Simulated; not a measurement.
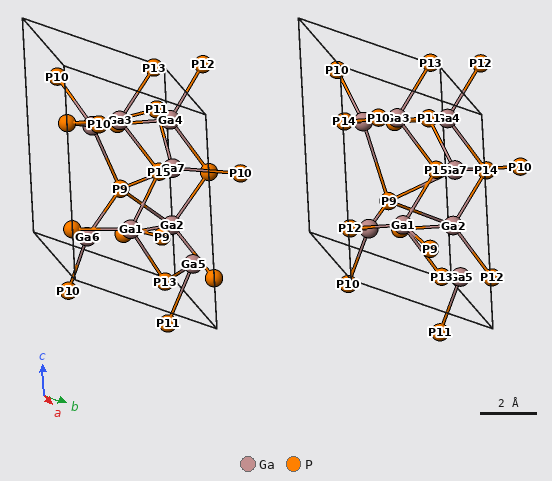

Two geometries of a defect cell of composition Ga₈P₇ (started half-way along a vacancy jump, in the symmetry of that start), drawn at one scale. One is the start of a relaxation, the other its converged end. A ball-and-stick model of the cell of the calculation, seen slightly off an axis.

All numbers below come from an electronic-structure code, DFT PBE, scalar-relativistic, plane waves, PAW. Set-up: plane-wave cutoff 420 eV; k-point mesh 4 × 4 × 4; occupations gaussian; smearing width 0.05 eV; no spin polarisation; atoms relaxed in a fixed cell; force threshold 0.02 eV/Å; at most 60 steps.

Which geometry has the lower energy?

The left one is the relaxed one. The energy falls by 17.702 eV per cell of the calculation in 7 geometry steps. Largest force component: 47 eV/Å at the start, 0.014 eV/Å at the end. The atom that moves furthest is a Ga atom (0.60 Å roughly along [0 2 3]). By element the largest moves are Ga 0.60 Å, P 0.55 Å. The cell stays as it was. Among the contacts that change: Ga–P 1.380 → 2.319 Å, Ga–P 3.072 → 2.624 Å, Ga–P 3.080 → 2.854 Å, Ga–P 2.392 → 2.561 Å. Bond angles that change, for instance: P–Ga–P 109.8° → 84.6°, Ga–P–Ga 109.8° → 133.3°, Ga–P–Ga 109.2° → 89.7°. The run took 3.5 min on 4 threads of Arm Neoverse V2, on a shared host, peak memory 1.2 GiB.

Limits of the set-up: the periodic images lie only 7.5 Å apart, so the values are limited by the cell's size.
